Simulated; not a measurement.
# TiPbO₃: geometry relaxation

System: TiPbO₃ (P4mm, 5 atoms in the cell).
Method: DFT PBEsol, scalar-relativistic, plane waves, PAW.

The structure derives from a Materials Project entry. The run did not end well. It belongs to a series of runs on one base structure; here: biaxial strain in the a-b plane, c and atoms relaxed: +2.0 %.

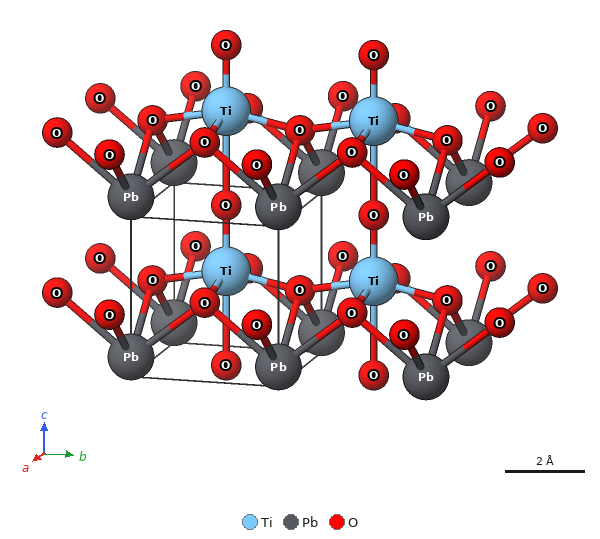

*The starting structure (ball-and-stick view of the cell of the calculation, repeated 1 × 2 × 2, seen slightly off an axis; bonded neighbours outside the cell are drawn too).*

Near neighbours in the crystal (not all of them lie inside the picture): Ti has 6 O at 1.74 to 2.48 Å; Pb has 4 O at 2.51 Å; O has 2 Pb at 2.51 Å and 2 Ti at 2.00 Å; O has 2 Ti at 1.74 to 2.48 Å.

### Outcome

| quantity | value |
| --- | --- |
| outcome | stopped at the time limit |
| space group (tolerance 0.01 Å) | P4mm (99) |
| final cell | a = 3.936 Å, b = 3.936 Å, c = 4.123 Å, α = 90.00°, β = 90.00°, γ = 90.00° |
| hardware | 1 thread of AMD EPYC 7571, 12 GiB of memory available, shared host |
| wall time | 3.5 min |
| peak memory | 0.46 GiB |

### Diagnosis

The run was cut off by its time limit, so the output is incomplete.

### The input
```yaml
crystal:
  lattice:
    - [3.9361264872, 0.0, 0.0]
    - [0.0, 3.9361264872, 0.0]
    - [0.0, 0.0, 4.2166602024]
  atoms:
    - { symbol: Ti, position: [0.5, 0.5, 0.5830608239] }
    - { symbol: Pb, position: [0.0, 0.0, 0.123408145] }
    - { symbol: O, position: [0.0, 0.5, 0.4940329011] }
    - { symbol: O, position: [0.5, 0.0, 0.4940329011] }
    - { symbol: O, position: [0.5, 0.5, 0.9956652388] }
basis:
  ecutwfc: 420
kpoints:
  mp_grid: { grid: [8, 8, 6] }
hamiltonian:
  xc: pbesol
scf:
  occupations: { method: gaussian, width: 0.02 }
output:
  forces: true
  stress: true
  eigenvalues: true
relax:
  adjacent_minimum: "off"
  f_tol: 0.008
  max_steps: 40
  cell: { stress_tol: 0.015, fix: [a, b, gamma] }
```

Launch command:
```bash
dft run input.yaml --threads 1 --pin off --max-ram 2560MiB --backend cpu --events-out ev --progress --plain --runs-dir out
```

### The program's output
```
Engine: dft, x86_64-unknown-linux-gnu
Pseudopotentials: kind: paw
Pseudopotential: Ti, paw, valence charge 12, recommended cutoff 420 eV (normal), Ti.paw
Pseudopotential: Pb, paw, valence charge 14, recommended cutoff 420 eV (normal), Pb.paw
Pseudopotential: O, paw, valence charge 6, recommended cutoff 420 eV (normal), O.paw
Functional definition: PBEsol
  exchange = pbesol_x
  correlation = pbesol_c
Crystal: 5 atoms, lattice volume = 65.329 Å³
Basis set: ecut = 420 eV, 1279 PW (Γ), exchange–correlation on 54×54×60 points (8 copies of the dense FFT grid, shifted against one another)
Bands: 27, of which v1, the nominal top of the filled ones, is band 22 counted from 1 (21 counted from 0)
Symmetry: 8 space group operations
Space group: P4mm (ITA 99), of the structure as read, at distance tolerance 4.0e-5 Å
k-points: 60 of 384 (time reversal used)
Non-local potential: Ti, projectors of the file, l = 0: 3, l = 1: 2, l = 2: 3, l = 3: 1
Non-local potential: Pb, projectors of the file, l = 0: 2, l = 1: 2, l = 2: 2, l = 3: 2
Non-local potential: O, projectors of the file, l = 0: 2, l = 1: 2, l = 2: 1
PAW form: soft (Blöchl's): semilocal exchange-correlation on the pseudo side does not see the compensation charge
PAW frozen core: Ti, regenerated for the run's functional, and the local potential with it (the file was generated under x = pbe(κ = 0.804, μ = 0.2195149727645171), c = pbe(β = 0.06672455060314922))
PAW frozen core: Pb, regenerated for the run's functional, and the local potential with it (the file was generated under x = pbe(κ = 0.804, μ = 0.2195149727645171), c = pbe(β = 0.06672455060314922))
PAW frozen core: O, regenerated for the run's functional, and the local potential with it (the file was generated under x = pbe(κ = 0.804, μ = 0.2195149727645171), c = pbe(β = 0.06672455060314922))
PAW one-centre angular grid: Ti, 590 points (default); XC on 64 Gauss nodes
PAW one-centre angular grid: Pb, 590 points (default); XC on 64 Gauss nodes
PAW one-centre angular grid: O, 110 points (default); XC on 64 Gauss nodes
Initial density: superposition of atomic densities (neutral atoms: chi_scale 0, normalization atom), corrected by the library's trained network
Initial wavefunctions: pseudopotential atomic-orbital guess
Functional: x = pbesol(κ = 0.804, μ = 0.12345679012345678), c = pbesol(β = 0.046)
SCF iter   1: F=—  HF=-15915.585424 eV  |F-HF|=—  |Δ(HF+E_count)|=         —  Δρ=1.74e-2  dr2=1.70e-1  ethr=1.77e-3  ⟨swp⟩=6.7  Hψ=7824  notcnv=0
preconditioner: auto → Resta (q_TF=auto, 2.554 Å⁻¹)  ε∞=5.8  [insulator: Δε(μ)=1.736 eV  Ē_g=12.559 eV  σ=0.020 eV  W_gap=1.00  n_scr=18 (ndim 8)  ℏωp=27.6 eV  f_vac=0.001  D(μ)=0.00/eV (n_scr^D=0)  ε∞_Penn≈5.8]
SCF iter   2: F=—  HF=-15915.548663 eV  |F-HF|=—  |Δ(HF+E_count)|=   3.68e-2  Δρ=4.08e-3  dr2=1.20e-2  ethr=3.86e-4  ⟨swp⟩=2.2  Hψ=2719  notcnv=0  defer=60
SCF iter   3: F=—  HF=-15915.546476 eV  |F-HF|=—  |Δ(HF+E_count)|=   2.19e-3  Δρ=1.13e-3  dr2=6.03e-4  ethr=2.73e-5  ⟨swp⟩=2.0  Hψ=2344  notcnv=0  defer=60
SCF iter   4: F=—  HF=-15915.546438 eV  |F-HF|=—  |Δ(HF+E_count)|=   3.79e-5  Δρ=1.19e-4  dr2=8.84e-6  ethr=1.37e-6  ⟨swp⟩=2.0  Hψ=2089  notcnv=0  defer=60
SCF iter   5: F=—  HF=-15915.546493 eV  |F-HF|=—  |Δ(HF+E_count)|=   5.51e-5  Δρ=4.17e-5  dr2=1.13e-6  ethr=2.01e-8  ⟨swp⟩=2.0  Hψ=2430  notcnv=0  defer=60
SCF iter   6: F=—  HF=-15915.546493 eV  |F-HF|=—  |Δ(HF+E_count)|=   1.72e-7  Δρ=1.29e-5  dr2=1.23e-7  ethr=2.56e-9  ⟨swp⟩=2.0  Hψ=2405  notcnv=0  defer=60
SCF iter   7: F=-15915.546493 eV  HF=-15915.546493 eV  |F-HF|=1.34e-9  |Δ(HF+E_count)|=   6.48e-9  Δρ=3.24e-6  dr2=7.55e-9  ethr=2.27e-10  ⟨swp⟩=9.4  Hψ=6883  notcnv=0
SCF 1 converged in 7 iterations: F = -15915.546493 eV  dr2 = 7.55e-9
  greatest PAW one-centre occupation: 0.999 electrons in one spin orbital (limit 2), on the Ti atom at site 0 (counted from 0), in its partial waves of l = 0
relax step   1: F+E_penalty+E_count = -15915.54649339 eV  Δ(F+E_penalty+E_count) = +0.000e0 eV  max|allowed force component| = 5.276e-1 eV/Å  Δτ_max = 0.0000 Å  P = -4.386 GPa  Ω = 65.329 Å³  fix = [a, b, gamma]  reactions: a -6.002, b -6.002 GPa  (7 SCF iters, dr2 threshold 1.00e-7 eV, accepted)
Crystal: 5 atoms, lattice volume = 64.842 Å³
Basis set: ecut = 420 eV, 1277 PW (Γ), exchange–correlation on 54×54×60 points (8 copies of the dense FFT grid, shifted against one another)
Initial density: handed on by an earlier stage of this run
Initial wavefunctions: those handed on with the density
iter 1 solved again at ethr=9.56e-6 eV; its pass at ethr=3.10e-3 eV (dr2=4.21e-3 eV) is discarded
SCF iter   1: F=—  HF=-15915.557056 eV  |F-HF|=—  |Δ(HF+E_count)|=         —  Δρ=3.22e-3  dr2=4.27e-3  ethr=9.56e-6  ⟨swp⟩=2.0  Hψ=10115  notcnv=0
preconditioner: auto → Resta (q_TF=auto, 2.558 Å⁻¹)  ε∞=5.8  [insulator: Δε(μ)=1.747 eV  Ē_g=12.635 eV  σ=0.020 eV  W_gap=1.00  n_scr=18 (ndim 8)  ℏωp=27.7 eV  f_vac=0.000  D(μ)=0.00/eV (n_scr^D=0)  ε∞_Penn≈5.8]
SCF iter   2: F=—  HF=-15915.556366 eV  |F-HF|=—  |Δ(HF+E_count)|=   6.90e-4  Δρ=1.65e-3  dr2=1.29e-3  ethr=9.56e-6  ⟨swp⟩=2.1  Hψ=1980  notcnv=0
SCF iter   3: F=—  HF=-15915.556086 eV  |F-HF|=—  |Δ(HF+E_count)|=   2.80e-4  Δρ=2.87e-4  dr2=6.78e-5  ethr=2.92e-6  ⟨swp⟩=2.0  Hψ=2284  notcnv=0
SCF iter   4: F=—  HF=-15915.556099 eV  |F-HF|=—  |Δ(HF+E_count)|=   1.35e-5  Δρ=8.99e-5  dr2=7.59e-6  ethr=1.54e-7  ⟨swp⟩=2.1  Hψ=2326  notcnv=0
iter 5 did not close the SCF: its close was put off for the readings that it lacked (scf_convergence_deferred on its scf_iter line)
SCF iter   5: F=-15915.556099 eV  HF=-15915.556099 eV  |F-HF|=1.41e-8  |Δ(HF+E_count)|=   9.64e-8  Δρ=1.88e-5  dr2=3.47e-7  ethr=1.72e-8  ⟨swp⟩=2.0  Hψ=2268  notcnv=0
SCF iter   6: F=-15915.556099 eV  HF=-15915.556099 eV  |F-HF|=5.46e-9  |Δ(HF+E_count)|=   6.47e-8  Δρ=7.79e-6  dr2=3.33e-8  ethr=7.88e-10  ⟨swp⟩=3.7  Hψ=6887  notcnv=0
SCF 2 converged in 6 iterations: F = -15915.556099 eV  dr2 = 3.33e-8
relax step   2: F+E_penalty+E_count = -15915.55609936 eV  Δ(F+E_penalty+E_count) = -9.606e-3 eV  max|allowed force component| = 2.004e-1 eV/Å  Δτ_max = 0.0409 Å  P = -2.740 GPa  Ω = 64.842 Å³  energy of the carried Pulay correction = +1.768e-3 eV  fix = [a, b, gamma]  reactions: a -4.211, b -4.211 GPa  (6 SCF iters, dr2 threshold 5.00e-7 eV, accepted)
Crystal: 5 atoms, lattice volume = 64.143 Å³
Basis set: ecut = 420 eV, 1261 PW (Γ), exchange–correlation on 54×54×60 points (8 copies of the dense FFT grid, shifted against one another)
iter 1 solved again at ethr=1.70e-5 eV; its pass at ethr=3.10e-3 eV (dr2=7.47e-3 eV) is discarded
SCF iter   1: F=—  HF=-15915.566381 eV  |F-HF|=—  |Δ(HF+E_count)|=         —  Δρ=3.89e-3  dr2=7.50e-3  ethr=1.70e-5  ⟨swp⟩=2.0  Hψ=10023  notcnv=0
preconditioner: auto → Resta (q_TF=auto, 2.562 Å⁻¹)  ε∞=5.9  [insulator: Δε(μ)=1.739 eV  Ē_g=12.608 eV  σ=0.020 eV  W_gap=1.00  n_scr=18 (ndim 8)  ℏωp=27.8 eV  f_vac=0.000  D(μ)=0.00/eV (n_scr^D=0)  ε∞_Penn≈5.9]
SCF iter   2: F=—  HF=-15915.565259 eV  |F-HF|=—  |Δ(HF+E_count)|=   1.12e-3  Δρ=1.69e-3  dr2=1.38e-3  ethr=1.70e-5  ⟨swp⟩=2.0  Hψ=2220  notcnv=0
SCF iter   3: F=—  HF=-15915.565015 eV  |F-HF|=—  |Δ(HF+E_count)|=   2.44e-4  Δρ=3.34e-4  dr2=6.69e-5  ethr=3.15e-6  ⟨swp⟩=2.3  Hψ=2411  notcnv=0
SCF iter   4: F=—  HF=-15915.565037 eV  |F-HF|=—  |Δ(HF+E_count)|=   2.19e-5  Δρ=6.76e-5  dr2=3.29e-6  ethr=1.52e-7  ⟨swp⟩=2.6  Hψ=2715  notcnv=0
iter 5 did not close the SCF: its close was put off for the readings that it lacked (scf_convergence_deferred on its scf_iter line)
SCF iter   5: F=-15915.565037 eV  HF=-15915.565037 eV  |F-HF|=1.01e-7  |Δ(HF+E_count)|=   1.11e-7  Δρ=1.85e-5  dr2=2.48e-7  ethr=7.47e-9  ⟨swp⟩=2.0  Hψ=2328  notcnv=0
SCF iter   6: F=-15915.565037 eV  HF=-15915.565037 eV  |F-HF|=7.87e-9  |Δ(HF+E_count)|=  3.02e-10  Δρ=5.45e-6  dr2=1.80e-8  ethr=5.64e-10  ⟨swp⟩=3.9  Hψ=6655  notcnv=0
SCF 3 converged in 6 iterations: F = -15915.565037 eV  dr2 = 1.80e-8
relax step   3: F+E_penalty+E_count = -15915.56503701 eV  Δ(F+E_penalty+E_count) = -8.938e-3 eV  max|allowed force component| = 2.318e-1 eV/Å  Δτ_max = 0.0333 Å  P = -2.673 GPa  Ω = 64.143 Å³  energy of the carried Pulay correction = +4.331e-3 eV  fix = [a, b, gamma]  reactions: a -4.108, b -4.108 GPa  (6 SCF iters, dr2 threshold 5.00e-7 eV, accepted)
Crystal: 5 atoms, lattice volume = 63.875 Å³
iter 1 solved again at ethr=1.98e-6 eV; its pass at ethr=3.10e-3 eV (dr2=8.70e-4 eV) is discarded
SCF iter   1: F=—  HF=-15915.569711 eV  |F-HF|=—  |Δ(HF+E_count)|=         —  Δρ=1.36e-3  dr2=9.14e-4  ethr=1.98e-6  ⟨swp⟩=2.0  Hψ=9991  notcnv=0
preconditioner: auto → Resta (q_TF=auto, 2.564 Å⁻¹)  ε∞=5.9  [insulator: Δε(μ)=1.713 eV  Ē_g=12.596 eV  σ=0.020 eV  W_gap=1.00  n_scr=18 (ndim 8)  ℏωp=27.9 eV  f_vac=0.000  D(μ)=0.00/eV (n_scr^D=0)  ε∞_Penn≈5.9]
SCF iter   2: F=—  HF=-15915.569567 eV  |F-HF|=—  |Δ(HF+E_count)|=   1.44e-4  Δρ=6.53e-4  dr2=2.20e-4  ethr=1.98e-6  ⟨swp⟩=1.5  Hψ=1670  notcnv=0
SCF iter   3: F=—  HF=-15915.569529 eV  |F-HF|=—  |Δ(HF+E_count)|=   3.77e-5  Δρ=1.32e-4  dr2=1.45e-5  ethr=5.01e-7  ⟨swp⟩=2.8  Hψ=2911  notcnv=0
SCF iter   4: F=—  HF=-15915.569526 eV  |F-HF|=—  |Δ(HF+E_count)|=   3.36e-6  Δρ=3.81e-5  dr2=1.11e-6  ethr=3.29e-8  ⟨swp⟩=2.1  Hψ=2397  notcnv=0
iter 5 did not close the SCF: its close was put off for the readings that it lacked (scf_convergence_deferred on its scf_iter line)
SCF iter   5: F=-15915.569526 eV  HF=-15915.569526 eV  |F-HF|=2.10e-8  |Δ(HF+E_count)|=   1.34e-7  Δρ=7.59e-6  dr2=4.27e-8  ethr=2.53e-9  ⟨swp⟩=2.5  Hψ=2576  notcnv=0
SCF iter   6: F=-15915.569526 eV  HF=-15915.569526 eV  |F-HF|=1.13e-10  |Δ(HF+E_count)|=  2.38e-10  Δρ=2.06e-6  dr2=2.41e-9  ethr=9.71e-11  ⟨swp⟩=2.4  Hψ=6013  notcnv=0
SCF 4 converged in 6 iterations: F = -15915.569526 eV  dr2 = 2.41e-9
relax step   4: F+E_penalty+E_count = -15915.56952565 eV  Δ(F+E_penalty+E_count) = -4.489e-3 eV  max|allowed force component| = 1.994e-1 eV/Å  Δτ_max = 0.0166 Å  P = -2.660 GPa  Ω = 63.875 Å³  energy of the carried Pulay correction = +5.322e-3 eV  fix = [a, b, gamma]  reactions: a -4.014, b -4.014 GPa  (6 SCF iters, dr2 threshold 5.00e-7 eV, accepted)
```

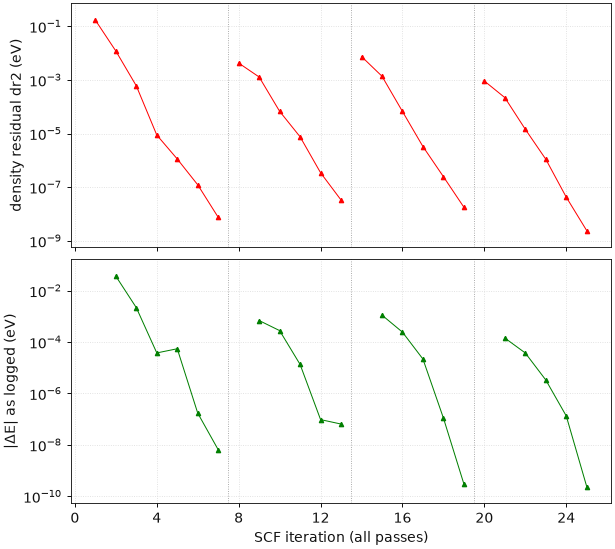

*Convergence of the self-consistent field: density residual dr2 and size of the energy change against the SCF iteration. The dotted lines part the SCF passes of the relaxation: geometry steps, rejected trials and re-solves on a re-selected basis.*

The passes take 7, 6, 6 and 6 iterations.

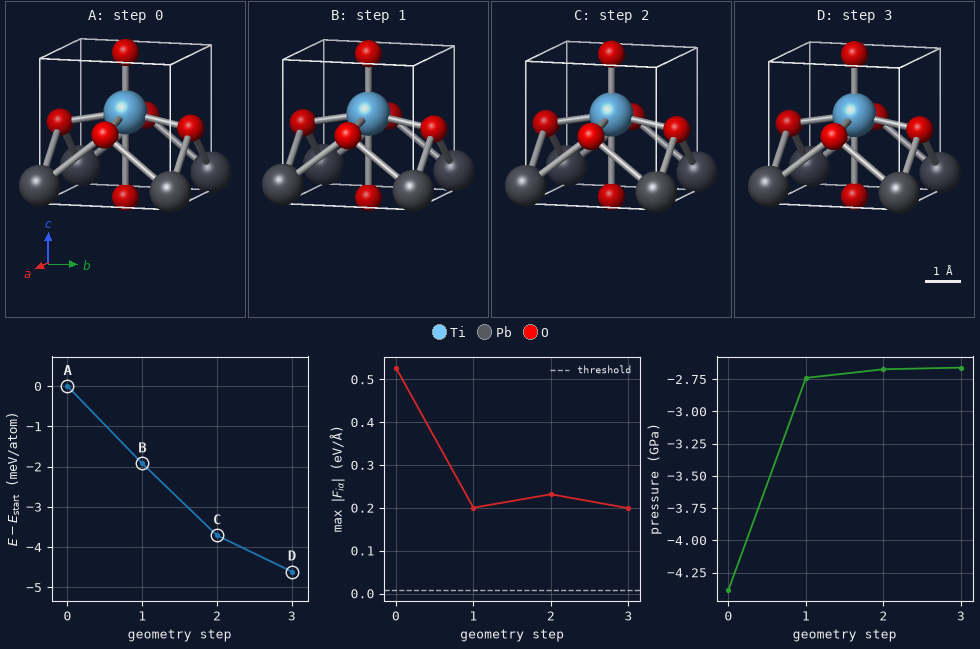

*Frames of the relaxation (ball-and-stick view of the cell of the calculation, seen slightly off an axis) above the curves, on which the letters mark them (the first geometry is step 0 here and step 1 in the log).*

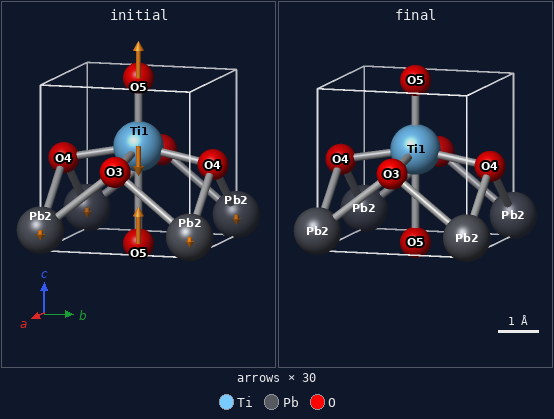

*Before (left) and after (right) the relaxation, at one scale (ball-and-stick view of the cell of the calculation, seen slightly off an axis). The orange arrows give the displacements (without the part carried along by the change of the cell), magnified 30 times.*

The run was cut off at its time limit before it had confirmed the relaxation, so the last structure need not be the relaxed one. Over 3 geometry steps the energy falls by 4.6 meV per atom. Largest force component: 0.53 eV/Å at the start, 0.2 eV/Å at the end. Pressure: −4.39 GPa at the start and −2.66 GPa at the end. O5 moves most relative to the cell: 0.032 Å. By element the largest moves are O 0.032 Å, Ti 0.025 Å, Pb 0.009 Å. Cell: a = b stay at 3.936 Å, c 4.217 → 4.123 Å (−2.2 %). Volume −2.2 %. Among the contacts that change: Ti1–O5 2.477 → 2.365 Å, Pb2–O3 2.513 → 2.498 Å, Ti1–O3 2.004 → 1.997 Å. The space group stays P4mm (No. 99). (Atoms are counted from 1 in the order of the input.)

```
Step cancelled. What follows is not a result of the run: it is the report of the last solve that finished, which converged after 6 SCF iterations.
Free energy (F): -15915.569526 eV
Harris-Foulkes:  -15915.569526 eV  (|F-HF|=1.13e-10)
Internal energy: -15915.569526 eV  (E = F + TS)
E sigma→0 (E₀):  -15915.569526 eV
Fermi energy:    10.898804 eV
--- Per-component energies (eV) ---
  E_band       = -186.739647
  E_kinetic    = 1082.242435
  E_local      = -2710.440359  (includes V_loc(G=0)·N_el)
  E_nonlocal   = 501.648181
  E_hartree    = 1040.054640
  E_xc         = -536.380313
  E_vxc        = -537.254048  (∫ρ·V_xc dr)
  E_paw        = -11729.107202  (= ΣΔE_a)
  E_vpaw       = -603.053439  (= ΣTr[D̂ρ^β])
  E_aug_tail   = 0.007244  (compensation charges beyond the density's cutoff)
  E_ewald      = -3563.901518
  E_core_change = 0.307365  (= ΣΔE_core)
  E_smearing   = -0.000000  (= −TS)
  E_closure    = 0.000000  (closes the sum)
  Σ components = -15915.569526   (vs F -15915.569526, Δ=0.00e0)
--- Forces (eV/Å), atoms counted from 1 ---
  atom   1  Ti    -0.00000000     0.00000000    -0.19939371
  atom   2  Pb     0.00000000     0.00000000    -0.02390626
  atom   3  O      0.00000000     0.00000000     0.11003817
  atom   4  O      0.00000000     0.00000000     0.11003817
  atom   5  O      0.00000000     0.00000000     0.00320624
  max |Σ_I F_I| component: 1.74e-5 eV/Å
--- Stress (GPa, compression-positive) ---
       -4.607366       0.000000       0.000000
        0.000000      -4.607366       0.000000
        0.000000       0.000000      -0.544490
  P = ⅓ Tr σ = -3.2531 GPa (-32.531 kbar)
--- Band table (eV; the first three rows and the last of 60) ---
  k-point 0: bands = ["-46.4611", "-22.9461", "-22.8097", "-22.8097", "-7.9526", "-6.9368", "-6.6726", "-5.3428", "-5.3428", "-5.3035", "-5.2589", "-5.0571", "3.9700", "6.0356", "6.0356", "6.6572", "7.8020", "7.8020", "8.2222", "8.2833", "8.6208", "8.6208", "11.7523", "12.8926", "12.8926", "14.1263", "14.5854"]
  k-point 1: bands = ["-46.4609", "-22.9553", "-22.8093", "-22.8093", "-7.8661", "-6.9149", "-6.6472", "-5.3496", "-5.3496", "-5.3030", "-5.2507", "-5.0839", "3.5806", "6.0485", "6.0485", "6.8244", "7.7131", "7.7131", "8.1770", "8.2167", "8.6711", "8.6711", "11.7526", "13.1041", "13.1041", "14.1307", "15.0067"]
  k-point 2: bands = ["-46.4607", "-22.9735", "-22.8086", "-22.8086", "-7.6846", "-6.8691", "-6.5991", "-5.3631", "-5.3631", "-5.3018", "-5.2343", "-5.1397", "3.0127", "6.0596", "6.0596", "6.3362", "7.5948", "7.5948", "8.0904", "8.7434", "8.7434", "9.0174", "11.7530", "13.5348", "13.5348", "13.5390", "14.1386"]
  k-point 59: bands = ["-46.4581", "-22.9758", "-22.8658", "-22.8658", "-6.8881", "-6.8881", "-6.6239", "-5.2773", "-5.2638", "-5.0500", "-4.8999", "-4.8999", "3.0233", "4.8799", "4.8799", "5.0896", "5.9178", "6.0152", "6.0497", "9.3327", "9.3327", "9.4451", "13.4863", "13.4863", "13.6700", "16.6384", "16.6563"]
End of that report.
Error: SIGTERM received: cancelled by the caller after 4 completed ionic steps
```

### Trajectory as extended XYZ (Å, eV, eV/Å), 4 frames, from step=1 to step=4
```
5
Lattice="3.9361 0.0000 0.0000 0.0000 3.9361 0.0000 0.0000 0.0000 4.2167" Properties=species:S:1:pos:R:3:forces:R:3 step=1 energy=-15915.54649 pressure_GPa=-4.39
Ti    1.9681    1.9681    2.4586    0.0000   0.0000  -0.5276
Pb    0.0000    0.0000    0.5204    0.0000   0.0000   0.2215
O     0.0000    1.9681    2.0832    0.0000   0.0000   0.0334
O     1.9681    0.0000    2.0832    0.0000   0.0000   0.0334
O     1.9681    1.9681    4.1984    0.0000   0.0000   0.2394
5
Lattice="3.9361 0.0000 0.0000 0.0000 3.9361 0.0000 0.0000 0.0000 4.1852" Properties=species:S:1:pos:R:3:forces:R:3 step=2 energy=-15915.55610 pressure_GPa=-2.74
Ti    1.9681    1.9681    2.4169    0.0000   0.0000  -0.1180
Pb    0.0000    0.0000    0.5571    0.0000   0.0000  -0.1863
O     0.0000    1.9681    2.0627    0.0000   0.0000   0.0520
O     1.9681    0.0000    2.0627    0.0000   0.0000   0.0520
O     1.9681    1.9681    4.1597    0.0000   0.0000   0.2004
5
Lattice="3.9361 0.0000 0.0000 0.0000 3.9361 0.0000 0.0000 0.0000 4.1401" Properties=species:S:1:pos:R:3:forces:R:3 step=3 energy=-15915.56504 pressure_GPa=-2.67
Ti    1.9681    1.9681    2.3935    0.0000   0.0000  -0.2318
Pb    0.0000    0.0000    0.5184    0.0000   0.0000  -0.0742
O     0.0000    1.9681    2.0399    0.0000   0.0000   0.1421
O     1.9681    0.0000    2.0399    0.0000   0.0000   0.1421
O     1.9681    1.9681    4.1461    0.0000   0.0000   0.0217
5
Lattice="3.9361 0.0000 0.0000 0.0000 3.9361 0.0000 0.0000 0.0000 4.1228" Properties=species:S:1:pos:R:3:forces:R:3 step=4 energy=-15915.56953 pressure_GPa=-2.66
Ti    1.9681    1.9681    2.3784    0.0000   0.0000  -0.1994
Pb    0.0000    0.0000    0.5000    0.0000   0.0000  -0.0239
O     0.0000    1.9681    2.0381    0.0000   0.0000   0.1100
O     1.9681    0.0000    2.0381    0.0000   0.0000   0.1100
O     1.9681    1.9681    4.1365    0.0000   0.0000   0.0032
```
